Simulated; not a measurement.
MgO: geometry relaxation (part 2 of 4)

Continued. System: MgO (slab, 24 atoms in the cell). Method: DFT PBE+D3(BJ), scalar-relativistic, plane waves, PAW, no spin polarisation; cutoff 420 eV, 3×3×1 k-mesh, Gaussian smearing of 0.05 eV. The structure derives from an entry of the Crystallography Open Database. The input holds or restrains some coordinates. It belongs to a series of runs on one base structure; here: clean slab, lower planes held.

Geometry of the input (Å; fractional positions):
```
5.9506  0.0000  0.0000
-2.9753  5.1534  0.0000
0.0000  0.0000  22.0733
O  0.1667  0.3333  0.3624
O  0.1667  0.8333  0.3624
O  0.6667  0.3333  0.3624
O  0.6667  0.8333  0.3624
Mg 0.3333  0.1667  0.4175
Mg 0.3333  0.6667  0.4175
Mg 0.8333  0.1667  0.4175
Mg 0.8333  0.6667  0.4175
O  0.5000  0.5000  0.4725
O  0.5000  0.0000  0.4725
O  -0.0000  0.5000  0.4725
O  0.0000  0.0000  0.4725
Mg 0.6667  0.3333  0.5275
Mg 0.6667  0.8333  0.5275
Mg 0.1667  0.3333  0.5275
Mg 0.1667  0.8333  0.5275
O  0.8333  0.6667  0.5825
O  0.8333  0.1667  0.5825
O  0.3333  0.6667  0.5825
O  0.3333  0.1667  0.5825
Mg -0.0000  0.5000  0.6376
Mg 0.0000  0.0000  0.6376
Mg 0.5000  0.5000  0.6376
Mg 0.5000  0.0000  0.6376
```

### Output, continued
```
SCF iter   1: F=—  HF=-29913.061954 eV  |F-HF|=—  |Δ(HF+E_count)|=         —  Δρ=7.53e-3  dr2=2.54e0  ethr=1.33e-3  p=0.917 e·Å  D=2.45e-1 V/Å  ΔV_dip=-5.41 eV  dr2_dipole=1.08e0  V_vac-E_F(+/−)=4.62/10.03 eV  ⟨swp⟩=1.0  Hψ=1169  notcnv=0  defer=43
efield: sawtooth ramp at fractional position 0.9800 (handed on by an earlier solve), width 0.0400; the density the first Hamiltonian is built on has a dipole p = 0.917 e·Å; the dipole correction subtracts the counter field D = 2.45e-1 V/Å, which shifts the + side's vacuum level by -5.41 eV against the − side's; the planar-averaged density in the ramp window peaks in size at 7.2e-6 e/Å³
preconditioner: auto → LDOS  [insulator: Δε(μ)=0.099 eV  Ē_g=12.619 eV  σ=0.050 eV  W_gap=0.78  n_scr=122 (ndim 8)  ℏωp=14.0 eV  f_vac=0.578  D(μ)=12.99/eV (n_scr^D=66)  ε∞_Penn≈2.2  β→1.0]
SCF iter   2: F=—  HF=-29926.054809 eV  |F-HF|=—  |Δ(HF+E_count)|=    1.30e1  Δρ=7.28e-2  dr2=4.27e2  ethr=1.33e-3  p=1.694 e·Å  D=4.53e-1 V/Å  ΔV_dip=-10.00 eV  dr2_dipole=2.19e2  V_vac-E_F(+/−)=0.45/10.44 eV  ⟨swp⟩=4.7  Hψ=608  notcnv=0  defer=43  recentre
SCF iter   3: F=—  HF=-29913.021360 eV  |F-HF|=—  |Δ(HF+E_count)|=    1.30e1  Δρ=6.66e-3  dr2=2.12e0  ethr=1.33e-3  p=0.930 e·Å  D=2.49e-1 V/Å  ΔV_dip=-5.49 eV  dr2_dipole=9.06e-1  V_vac-E_F(+/−)=4.53/10.02 eV  ⟨swp⟩=2.7  Hψ=536  notcnv=0  defer=44
SCF iter   4: F=—  HF=-29913.082485 eV  |F-HF|=—  |Δ(HF+E_count)|=   6.11e-2  Δρ=1.11e-2  dr2=9.10e0  ethr=1.10e-3  p=0.976 e·Å  D=2.61e-1 V/Å  ΔV_dip=-5.76 eV  dr2_dipole=4.43e0  V_vac-E_F(+/−)=4.34/10.10 eV  ⟨swp⟩=1.7  Hψ=418  notcnv=0  defer=45  recentre
SCF iter   5: F=—  HF=-29913.002183 eV  |F-HF|=—  |Δ(HF+E_count)|=   8.03e-2  Δρ=6.62e-3  dr2=2.32e0  ethr=1.10e-3  p=0.923 e·Å  D=2.47e-1 V/Å  ΔV_dip=-5.45 eV  dr2_dipole=1.06e0  V_vac-E_F(+/−)=4.57/10.02 eV  ⟨swp⟩=2.0  Hψ=436  notcnv=0  defer=45
SCF iter   6: F=—  HF=-29913.001650 eV  |F-HF|=—  |Δ(HF+E_count)|=   5.33e-4  Δρ=6.56e-3  dr2=2.37e0  ethr=1.10e-3  p=0.916 e·Å  D=2.45e-1 V/Å  ΔV_dip=-5.41 eV  dr2_dipole=1.11e0  V_vac-E_F(+/−)=4.64/10.04 eV  ⟨swp⟩=1.7  Hψ=418  notcnv=0  defer=46
SCF iter   7: F=—  HF=-29912.965574 eV  |F-HF|=—  |Δ(HF+E_count)|=   3.61e-2  Δρ=5.06e-3  dr2=1.40e0  ethr=1.10e-3  p=0.927 e·Å  D=2.48e-1 V/Å  ΔV_dip=-5.47 eV  dr2_dipole=6.60e-1  V_vac-E_F(+/−)=4.58/10.05 eV  ⟨swp⟩=2.0  Hψ=401  notcnv=0  defer=46
SCF iter   8: F=—  HF=-29912.953618 eV  |F-HF|=—  |Δ(HF+E_count)|=   1.20e-2  Δρ=7.74e-4  dr2=1.38e-3  ethr=7.27e-4  p=0.937 e·Å  D=2.50e-1 V/Å  ΔV_dip=-5.53 eV  dr2_dipole=2.32e-5  V_vac-E_F(+/−)=4.56/10.08 eV  ⟨swp⟩=1.7  Hψ=317  notcnv=0  defer=46
SCF iter   9: F=—  HF=-29912.954369 eV  |F-HF|=—  |Δ(HF+E_count)|=   7.51e-4  Δρ=2.62e-3  dr2=3.50e-1  ethr=7.18e-7  p=0.931 e·Å  D=2.49e-1 V/Å  ΔV_dip=-5.49 eV  dr2_dipole=1.65e-1  V_vac-E_F(+/−)=4.58/10.07 eV  ⟨swp⟩=3.0  Hψ=539  notcnv=0  defer=46
SCF iter  10: F=—  HF=-29912.952508 eV  |F-HF|=—  |Δ(HF+E_count)|=   1.86e-3  Δρ=1.43e-3  dr2=1.43e-1  ethr=7.18e-7  p=0.936 e·Å  D=2.50e-1 V/Å  ΔV_dip=-5.52 eV  dr2_dipole=6.97e-2  V_vac-E_F(+/−)=4.56/10.08 eV  ⟨swp⟩=2.0  Hψ=445  notcnv=0  defer=46
SCF iter  11: F=—  HF=-29912.951688 eV  |F-HF|=—  |Δ(HF+E_count)|=   8.21e-4  Δρ=4.39e-4  dr2=1.03e-2  ethr=7.18e-7  p=0.932 e·Å  D=2.49e-1 V/Å  ΔV_dip=-5.50 eV  dr2_dipole=4.81e-3  V_vac-E_F(+/−)=4.57/10.07 eV  ⟨swp⟩=1.7  Hψ=330  notcnv=0  defer=46
SCF iter  12: F=—  HF=-29912.951695 eV  |F-HF|=—  |Δ(HF+E_count)|=   7.11e-6  Δρ=4.24e-4  dr2=1.03e-2  ethr=7.18e-7  p=0.931 e·Å  D=2.49e-1 V/Å  ΔV_dip=-5.49 eV  dr2_dipole=4.87e-3  V_vac-E_F(+/−)=4.57/10.07 eV  ⟨swp⟩=1.7  Hψ=416  notcnv=0  defer=46
SCF iter  13: F=—  HF=-29912.951633 eV  |F-HF|=—  |Δ(HF+E_count)|=   6.15e-5  Δρ=7.13e-5  dr2=2.87e-4  ethr=7.18e-7  p=0.931 e·Å  D=2.49e-1 V/Å  ΔV_dip=-5.49 eV  dr2_dipole=1.35e-4  V_vac-E_F(+/−)=4.57/10.07 eV  ⟨swp⟩=1.3  Hψ=315  notcnv=0  defer=46
SCF iter  14: F=—  HF=-29912.951634 eV  |F-HF|=—  |Δ(HF+E_count)|=   7.50e-7  Δρ=3.19e-5  dr2=5.95e-5  ethr=1.49e-7  p=0.931 e·Å  D=2.49e-1 V/Å  ΔV_dip=-5.49 eV  dr2_dipole=2.78e-5  V_vac-E_F(+/−)=4.57/10.07 eV  ⟨swp⟩=1.3  Hψ=319  notcnv=0  defer=46
SCF iter  15: F=-29912.951633 eV  HF=-29912.951634 eV  |F-HF|=1.63e-6  |Δ(HF+E_count)|=   1.74e-7  Δρ=3.08e-6  dr2=1.26e-6  ethr=2.28e-8  p=0.931 e·Å  D=2.49e-1 V/Å  ΔV_dip=-5.49 eV  dr2_dipole=6.26e-7  V_vac-E_F(+/−)=4.57/10.07 eV  ⟨swp⟩=29.0  Hψ=3746  notcnv=0
SCF 3 converged in 15 iterations: F = -29912.951633 eV  dr2 = 1.26e-6
relax step   3: F+E_penalty+E_count = -29912.95163264 eV  Δ(F+E_penalty+E_count) = -1.676e-1 eV  max|allowed force component| = 4.093e-2 eV/Å  Δτ_max = 0.0626 Å  (15 SCF iters, dr2 threshold 4.37e-5 eV, accepted)
iter 1 solved again at ethr=5.30e-10 eV; its pass at ethr=3.10e-3 eV (dr2=1.02e-6 eV) is discarded
SCF iter   1: F=—  HF=-29912.951800 eV  |F-HF|=—  |Δ(HF+E_count)|=         —  Δρ=3.16e-6  dr2=1.04e-6  ethr=5.30e-10  p=0.931 e·Å  D=2.49e-1 V/Å  ΔV_dip=-5.49 eV  dr2_dipole=5.11e-7  V_vac-E_F(+/−)=4.57/10.07 eV  ⟨swp⟩=1.0  Hψ=852  notcnv=0
efield: sawtooth ramp at fractional position 0.9800 (handed on by an earlier solve), width 0.0400; the density the first Hamiltonian is built on has a dipole p = 0.931 e·Å; the dipole correction subtracts the counter field D = 2.49e-1 V/Å, which shifts the + side's vacuum level by -5.49 eV against the − side's; the planar-averaged density in the ramp window peaks in size at 6.1e-6 e/Å³
preconditioner: auto → LDOS  [insulator: Δε(μ)=0.053 eV  Ē_g=12.650 eV  σ=0.050 eV  W_gap=0.53  n_scr=122 (ndim 8)  ℏωp=14.0 eV  f_vac=0.578  D(μ)=27.01/eV (n_scr^D=228)  ε∞_Penn≈2.2  β→1.0]
SCF iter   2: F=—  HF=-29912.951634 eV  |F-HF|=—  |Δ(HF+E_count)|=   1.66e-4  Δρ=2.32e-6  dr2=1.31e-7  ethr=5.30e-10  p=0.931 e·Å  D=2.49e-1 V/Å  ΔV_dip=-5.49 eV  dr2_dipole=4.88e-8  V_vac-E_F(+/−)=4.57/10.07 eV  ⟨swp⟩=2.0  Hψ=589  notcnv=0
SCF iter   3: F=-29912.951634 eV  HF=-29912.951634 eV  |F-HF|=2.45e-8  |Δ(HF+E_count)|=   1.25e-7  Δρ=1.45e-6  dr2=2.14e-8  ethr=5.21e-11  p=0.931 e·Å  D=2.49e-1 V/Å  ΔV_dip=-5.49 eV  dr2_dipole=6.31e-12  V_vac-E_F(+/−)=4.57/10.07 eV  ⟨swp⟩=15.3  Hψ=2719  notcnv=0
SCF 4 converged in 3 iterations: F = -29912.951634 eV  dr2 = 2.14e-8
relax step   4: F+E_penalty+E_count = -29912.95163444 eV  Δ(F+E_penalty+E_count) = -1.797e-6 eV  max|allowed force component| = 4.108e-2 eV/Å  Δτ_max = 0.0000 Å  (3 SCF iters, accepted)
SCF iter   1: F=—  HF=-29912.953580 eV  |F-HF|=—  |Δ(HF+E_count)|=         —  Δρ=1.17e-3  dr2=8.19e-2  ethr=5.74e-4  p=0.931 e·Å  D=2.49e-1 V/Å  ΔV_dip=-5.49 eV  dr2_dipole=3.73e-2  V_vac-E_F(+/−)=4.58/10.07 eV  ⟨swp⟩=3.3  Hψ=511  notcnv=0  defer=46
efield: sawtooth ramp at fractional position 0.9800 (handed on by an earlier solve), width 0.0400; the density the first Hamiltonian is built on has a dipole p = 0.931 e·Å; the dipole correction subtracts the counter field D = 2.49e-1 V/Å, which shifts the + side's vacuum level by -5.49 eV against the − side's; the planar-averaged density in the ramp window peaks in size at 5.8e-6 e/Å³
preconditioner: auto → LDOS  [metal: Δε(μ)=0.041 eV  Ē_g=12.632 eV  σ=0.050 eV  W_gap=0.42  n_scr=122 (ndim 8)  ℏωp=14.0 eV  f_vac=0.578  D(μ)=29.43/eV (n_scr^D=252)  β→1.0]
SCF iter   2: F=—  HF=-29912.951618 eV  |F-HF|=—  |Δ(HF+E_count)|=   1.96e-3  Δρ=5.88e-4  dr2=1.10e-2  ethr=4.27e-5  p=0.930 e·Å  D=2.49e-1 V/Å  ΔV_dip=-5.49 eV  dr2_dipole=4.99e-3  V_vac-E_F(+/−)=4.58/10.07 eV  ⟨swp⟩=2.0  Hψ=436  notcnv=0  defer=46
SCF iter   3: F=—  HF=-29912.952280 eV  |F-HF|=—  |Δ(HF+E_count)|=   6.62e-4  Δρ=1.20e-4  dr2=3.75e-4  ethr=5.75e-6  p=0.931 e·Å  D=2.49e-1 V/Å  ΔV_dip=-5.49 eV  dr2_dipole=1.64e-4  V_vac-E_F(+/−)=4.58/10.07 eV  ⟨swp⟩=2.0  Hψ=414  notcnv=0  defer=46
SCF iter   4: F=—  HF=-29912.952307 eV  |F-HF|=—  |Δ(HF+E_count)|=   2.63e-5  Δρ=7.43e-5  dr2=2.38e-4  ethr=1.95e-7  p=0.931 e·Å  D=2.49e-1 V/Å  ΔV_dip=-5.49 eV  dr2_dipole=1.11e-4  V_vac-E_F(+/−)=4.58/10.07 eV  ⟨swp⟩=2.3  Hψ=457  notcnv=0  defer=46
SCF iter   5: F=—  HF=-29912.952325 eV  |F-HF|=—  |Δ(HF+E_count)|=   1.79e-5  Δρ=2.29e-5  dr2=2.50e-6  ethr=1.24e-7  p=0.931 e·Å  D=2.49e-1 V/Å  ΔV_dip=-5.49 eV  dr2_dipole=6.30e-9  V_vac-E_F(+/−)=4.57/10.07 eV  ⟨swp⟩=2.0  Hψ=332  notcnv=0  defer=46
SCF iter   6: F=—  HF=-29912.952192 eV  |F-HF|=—  |Δ(HF+E_count)|=   1.32e-4  Δρ=8.59e-6  dr2=5.99e-7  ethr=1.30e-9  p=0.931 e·Å  D=2.49e-1 V/Å  ΔV_dip=-5.49 eV  dr2_dipole=1.65e-7  V_vac-E_F(+/−)=4.57/10.07 eV  ⟨swp⟩=3.0  Hψ=662  notcnv=0  defer=46
SCF iter   7: F=-29912.952196 eV  HF=-29912.952196 eV  |F-HF|=4.13e-7  |Δ(HF+E_count)|=   3.60e-6  Δρ=2.63e-6  dr2=5.25e-8  ethr=5.21e-11  p=0.931 e·Å  D=2.49e-1 V/Å  ΔV_dip=-5.49 eV  dr2_dipole=7.92e-9  V_vac-E_F(+/−)=4.57/10.07 eV  ⟨swp⟩=21.3  Hψ=3403  notcnv=0
SCF 5 converged in 7 iterations: F = -29912.952196 eV  dr2 = 5.25e-8
relax step   5: F+E_penalty+E_count = -29912.95219609 eV  Δ(F+E_penalty+E_count) = -5.616e-4 eV  max|allowed force component| = 1.162e-2 eV/Å  Δτ_max = 0.0137 Å  (7 SCF iters, accepted)
```

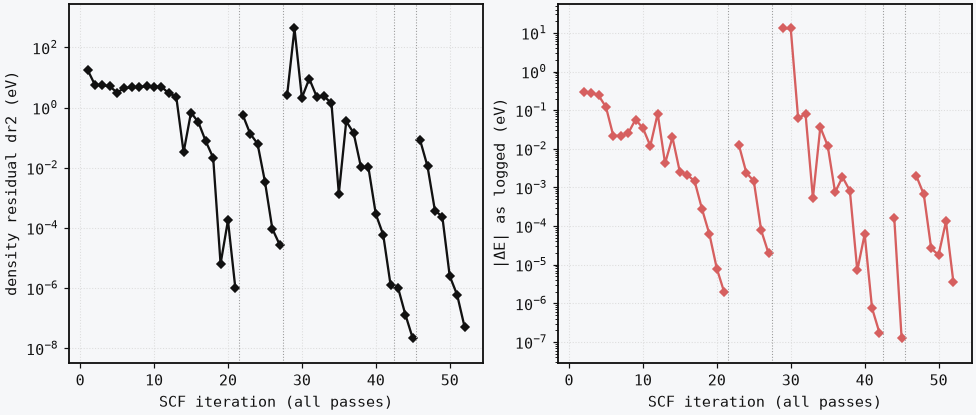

*Convergence of the self-consistent field: density residual dr2 and size of the energy change against the SCF iteration. The dotted lines part the SCF passes of the relaxation: geometry steps, rejected trials and re-solves on a re-selected basis.*

The 5 passes take 3 to 21 iterations each, 52 in all.

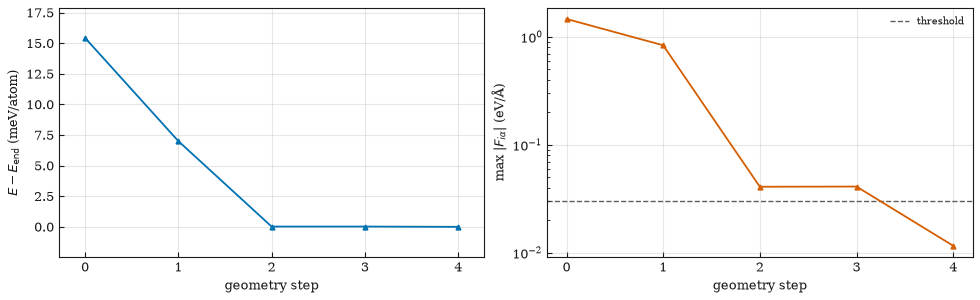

*Progress of the restrained relaxation, step by step (the first geometry is step 0 here and step 1 in the log).*

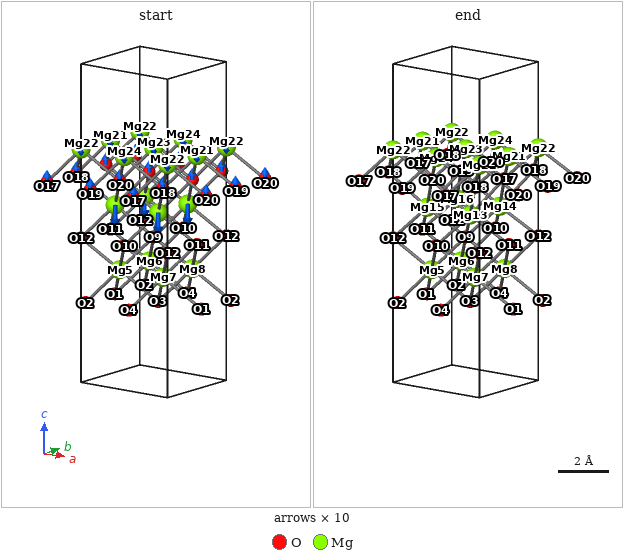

*Before (left) and after (right) the restrained relaxation, at one scale (ball-and-stick view of the cell of the calculation, with the vacuum cut short, with bonded neighbours outside it, seen slightly off an axis). The blue arrows give the displacements, magnified 10 times.*

The largest moves, 0.095 Å, are those of Mg13, Mg14, Mg15 and Mg16. By element the largest moves are Mg 0.095 Å, O 0.050 Å. The lattice vectors keep their values. Distances before and after: Mg13–O17 2.104 → 2.191 Å, O10–Mg13 2.104 → 2.050 Å, O17–Mg21 2.104 → 2.059 Å. Among the angles that change: O10–Mg16–O17 180.0° → 174.7°, Mg13–O20–Mg22 180.0° → 175.1°, Mg13–O20–Mg15 90.0° → 85.5°. The energy falls by 15.4 meV per atom in 4 geometry steps. The largest force component left free by the constraints goes from 1.5 to 0.012 eV/Å. (Atoms are counted from 1 in the order of the input.)

```
WARN: The input density's exchange-correlation potential varies sharply where the density is thin. Do not read a vacuum level from v_tot or v_xc, or from such a field of the output density. On a cell that repeats whose density bears no net charge and no dipole along the vacuum's axis use v_es (v_loc + v_h of the components); under efield.dipole_correction with no amplitude use v_es + v_field, which holds any external_charges[].barrier, or the levels of the report's work_function block, which leave it out; under a non-zero efield.amplitude the vacuum is tilted and has no level; on a cell that repeats and bears such a dipole with no correction it is tilted too, and efield.dipole_correction with no amplitude gives each side of its ramp a level where efield: is served; in a cell that repeats whose density bears a net charge (total_charge, or a fill off its count) it is curved and has none; of a slab under crystal.periodic whose density bears no net charge use v_es, which has a level on each side, short of where the two are joined; of another it falls or rises all the way out and has none; of a slab beside external_charges read slab_vacuum_level instead, which it has where they leave it neutral. The grid or the basis barely resolves most such structure, and the values can differ between equally converged runs; as a rule a tighter scf.convergence.dr2_threshold does not remove it. Where the density itself ripples (under the LDA too) a higher basis.ecutwfc lessens it. The files hold the spikes' plane waves up to the density's cutoff. Files: v_tot and the like, and their columns of v_z.tsv (output.write_potential); v_xc and the like, and their columns of v_comp_z.tsv (output.write_potential_components); where files of the output density stand in their place, no point of their own thin density is over the threshold below, and this is of outcome.potential() and, of a run that writes arrays (npy), the arrays of these names. Measured: with its Gaussian average of σ = 0.25 Å subtracted twice, the exchange-correlation potential is over 0.1 eV at 2012 of the grid points where the equally averaged density (valence and model cores) is under 1e-3 e/Å³, and 0.155 eV at the most among them, at an averaged density of 8.6e-8 e/Å³. See output.write_potential in the manual, Limitations
SCF converged after 7 iterations
Free energy (F): -29912.952196 eV
Harris-Foulkes:  -29912.952196 eV  (|F-HF|=4.13e-7)
Internal energy: -29912.918288 eV  (E = F + TS)
E sigma→0 (E₀):  -29912.935242 eV
Entropy (-TS):   -0.033908 eV (-1.413 meV/atom)
Fermi energy:    -1.421154 eV
Dipole field:    D = 0.248779 V/Å  (p = 0.930625 e·Å, saw-weighted, corrected)
Work function:   Φ+ = 4.5754 eV   Φ− = 10.0668 eV
Levels:          The Fermi level and band energies are counted from a zero that moves with the ramp; work functions are not
--- Per-component energies (eV) ---
  E_band       = -5716.712412
  E_kinetic    = 3035.018097
  E_local      = -200373.336108  (includes V_loc(G=0)·N_el)
  E_nonlocal   = 1718.702506
  E_hartree    = 96126.258449
  E_xc         = -1246.499510
  E_vxc        = -1596.087474  (∫ρ·V_xc dr)
  E_paw        = -5396.817050  (= ΣΔE_a)
  E_vpaw       = -747.517426  (= ΣTr[D̂ρ^β])
  E_aug_tail   = 0.029273  (compensation charges beyond the density's cutoff)
  E_efield     = 0.115760  (sawtooth field / dipole correction)
  E_vefield    = -6.075745  (∫n·V_field dr)
  E_ewald      = 76228.606043
  E_disp       = -4.995749  (pairwise vdW)
  E_smearing   = -0.033908  (= −TS)
  E_closure    = -0.000000  (closes the sum)
  Σ components = -29912.952196   (vs F -29912.952196, Δ=0.00e0)
--- Forces (eV/Å), atoms counted from 1 ---
  atom   1  O      0.00000000     0.00000000     1.29978064
  atom   2  O      0.00000000     0.00000000     1.29978064
  atom   3  O      0.00000000     0.00000000     1.29978064
  atom   4  O      0.00000000     0.00000000     1.29978064
  atom   5  Mg    -0.00000000    -0.00000000    -2.73897726
  atom   6  Mg    -0.00000000    -0.00000000    -2.73897726
  atom   7  Mg    -0.00000000    -0.00000000    -2.73897726
  atom   8  Mg    -0.00000000    -0.00000000    -2.73897726
  atom   9  O      0.00000000     0.00000000     1.45653810
  atom  10  O      0.00000000     0.00000000     1.45653810
  atom  11  O      0.00000000     0.00000000     1.45653810
  atom  12  O      0.00000000     0.00000000     1.45653810
  atom  13  Mg    -0.00000000     0.00000000     0.00459379
  atom  14  Mg     0.00000000     0.00000000     0.00459379
  atom  15  Mg     0.00000000     0.00000000     0.00459379
  atom  16  Mg     0.00000000     0.00000000     0.00459379
  atom  17  O     -0.00000000    -0.00000000    -0.01033920
  atom  18  O     -0.00000000    -0.00000000    -0.01033920
  atom  19  O      0.00000000    -0.00000000    -0.01033920
  atom  20  O     -0.00000000    -0.00000000    -0.01033920
  atom  21  Mg     0.00000000     0.00000000    -0.01162356
  atom  22  Mg     0.00000000     0.00000000    -0.01162356
  atom  23  Mg    -0.00000000     0.00000000    -0.01162356
  atom  24  Mg     0.00000000     0.00000000    -0.01162356
  max |Σ_I F_I| component: 1.10e-4 eV/Å
--- Band table (eV) ---
```

A run of the PBE+D3(BJ) relaxation behind this (24 atoms in its input) needed 41 s of wall time on 4 threads of Arm Neoverse V2, with a peak memory of 1.2 GiB. Launch command: `dft run input.yaml --threads 4 --pin off --max-ram 10240MiB --backend cpu --events-out ev --progress --plain --runs-dir out`. The host was shared with other jobs. The program was a development build.
